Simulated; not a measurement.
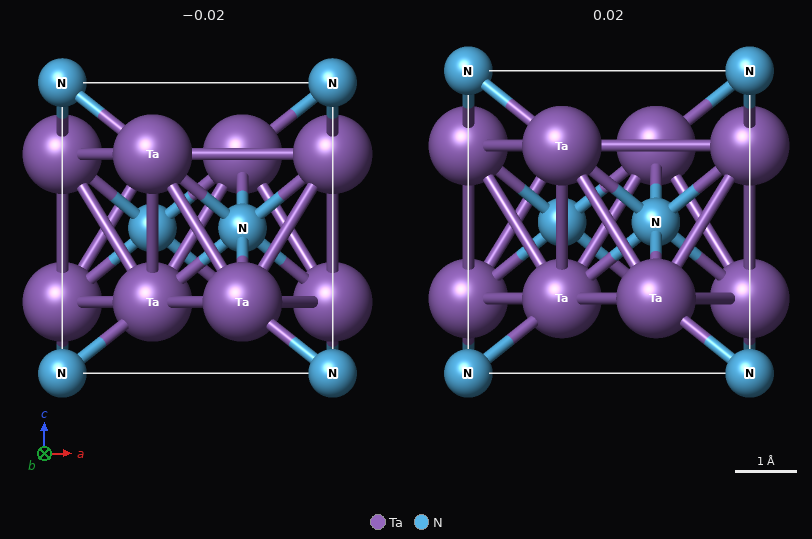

Crystalline Ta2N (set up in P-31m), under equal strain along all axes (cell held, atoms relaxed), with energies (extrapolated to zero smearing) counted from the relaxed crystal, which is the row at zero. The picture shows the first and the last member. The picture is a ball-and-stick view of the cell of the calculation, seen along the b axis.

Computed with an electronic-structure code: DFT r2SCAN, scalar-relativistic, plane waves, PAW. Settings: plane-wave cutoff 500 eV; k-point mesh 12 × 12 × 8; occupations gaussian; smearing width 0.1 eV; no spin polarisation; atoms relaxed in a fixed cell; force threshold 0.008 eV/Å.

```json
{"strain": "−0.02", "energy (meV/atom)": "47.91", "a (Å)": "5.185", "c (Å)": "4.832"}
{"strain": "−0.01", "energy (meV/atom)": "?", "a (Å)": "?", "c (Å)": "?"}
{"strain": "0.0", "energy (meV/atom)": "0.00", "a (Å)": "5.291", "c (Å)": "4.930"}
{"strain": "0.01", "energy (meV/atom)": "10.91", "a (Å)": "5.344", "c (Å)": "4.980"}
{"strain": "0.02", "energy (meV/atom)": "42.20", "a (Å)": "5.397", "c (Å)": "5.029"}
```

One row is withheld. What does the calculation give there?

Answer. A parabola through three neighbouring rows (−0.02, 0.0, 0.01) gives, with Lagrange weights, (0.3333)(47.91) + (1.0000)(0.00) + (−0.3333)(10.91) = 12.33 meV/atom. The calculation gives 11.58 meV/atom (a = 5.238 Å, c = 4.881 Å). The estimate is 0.75 meV/atom too high. From the first member to the last: Ta–Ta 2.940 → 3.069 Å, Ta–Ta 2.992 → 3.119 Å, N–Ta 2.099 → 2.184 Å.

The whole series:

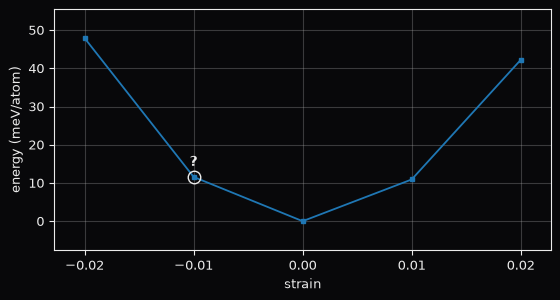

Whether another phase lies lower wasn't checked.

Wall time of the runs with 9 atoms in the input, where recorded: r2SCAN single point, 36 s; r2SCAN relaxation (4 runs), 1.8 to 1.9 min each. They ran on 2 threads of virtual AMD Turin (Zen 5). Launch command: `dft run input.yaml --threads 2 --pin off --max-ram 5120MiB --backend cpu --events-out ev --progress --plain --runs-dir out`. The times give a sense of scale, and aren't a controlled comparison. The hosts were shared with other jobs. The program was a development build.
